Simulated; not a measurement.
MoS$_{2}$

The calculation's input:

```
crystal:
  lattice:
    - [3.169, 0.0, 0.0]
    - [-1.5845, 2.7444345046, 0.0]
    - [0.0, 0.0, 12.324]
  atoms:
    - { symbol: Mo, position: [0.6666666667, 0.3333333333, 0.75] }
    - { symbol: Mo, position: [0.3333333333, 0.6666666667, 0.25] }
    - { symbol: S, position: [0.6666666667, 0.3333333333, 0.377] }
    - { symbol: S, position: [0.3333333333, 0.6666666667, 0.877] }
    - { symbol: S, position: [0.6666666667, 0.3333333333, 0.123] }
    - { symbol: S, position: [0.3333333333, 0.6666666667, 0.623] }
hamiltonian:
  xc: revpbe
  pseudopotentials: { kind: paw }
  dispersion: d3bj
kpoints:
  mp_grid: { grid: [10, 10, 3] }
scf:
  occupations: { method: fermi_dirac, width: 0.05 }
output:
  forces: true
  stress: true
  write_density: true
  write_potential: true
  elf: true
  volumetric_format: npy
relax:
  f_tol: 0.01
  max_steps: 40
  cell: { stress_tol: 0.05 }
```

Command:

```sh
dft run input.yaml --threads 2 --pin off --max-ram 5632MiB --backend cpu --events-out ev --progress --plain --runs-dir out
```

Below, planes, directions and counts refer to the conventional cell (a = 3.13 Å, b = 3.13 Å, c = 11.72 Å, α = 90.00°, β = 90.00°, γ = 120.00°).

The fields are those of the relaxed geometry.

Space group P6₃/mmc.

The calculation used Kohn-Sham DFT of a periodic cell, revPBE with D3(BJ), built-in PAW.

The density is the valence pseudo-density of a PAW calculation; it isn't the true density close to the nuclei.

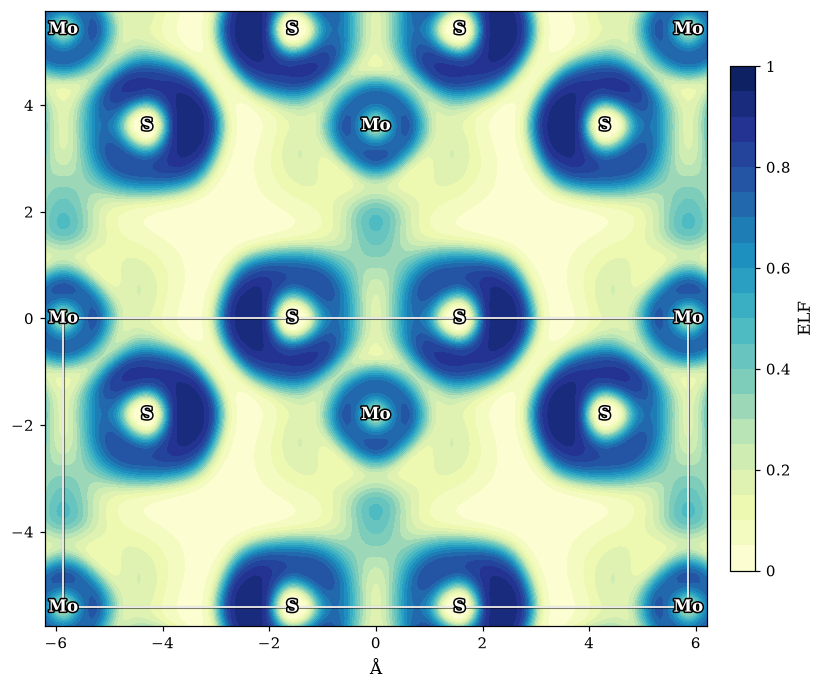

Figure 1. Electron localisation function on the (110) plane of the conventional cell.

What does the map show?

The section cuts through Mo and S sites.
Mo–S (2.39 Å): the ELF peaks at about 0.85 in the valence shell of S, 0.8 Å from its nucleus, and is about 0.45 at the midpoint.
The features right at Mo lie inside the PAW spheres, where the map follows smoothed inner orbitals and isn't to be read closely.

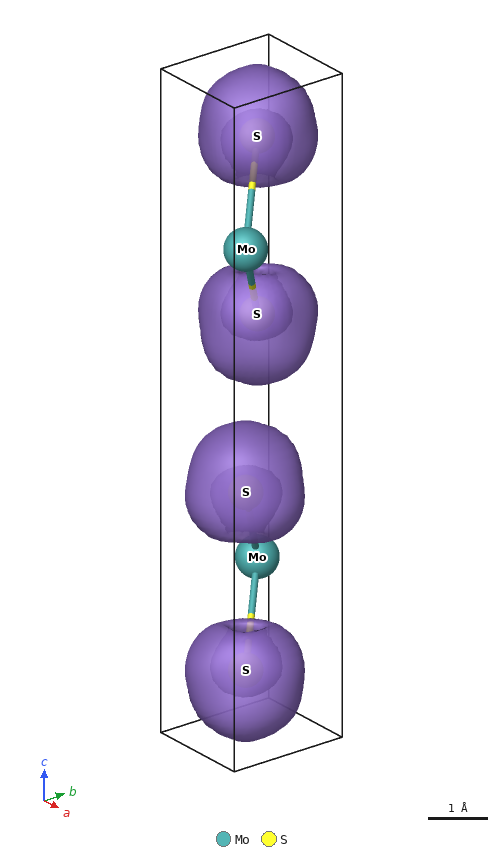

Figure 2. Isosurface of the ELF at 0.75 (purple), seen slightly off an axis. Core shells and regions of very low density are left out. Sticks mark near contacts.

Where are the electrons localised?

The ELF exceeds this value in four regions wrapped around S (the valence shell of each), counted in one cell of 6 atoms. Regions shared between cells count once.

Does the calculation give a band gap?

It is gapped, with a Kohn–Sham gap of 0.65 eV on the k-point mesh, an upper bound to the gap of this method.

Time and hardware: the revPBE+D3(BJ) cell relaxation behind this (6 atoms in its input) needed 71 s of wall time on 2 threads of Intel Xeon at 2.5 GHz (Skylake/Cascade Lake), with a peak memory of 0.46 GiB. The host was shared, and the program was a development build.
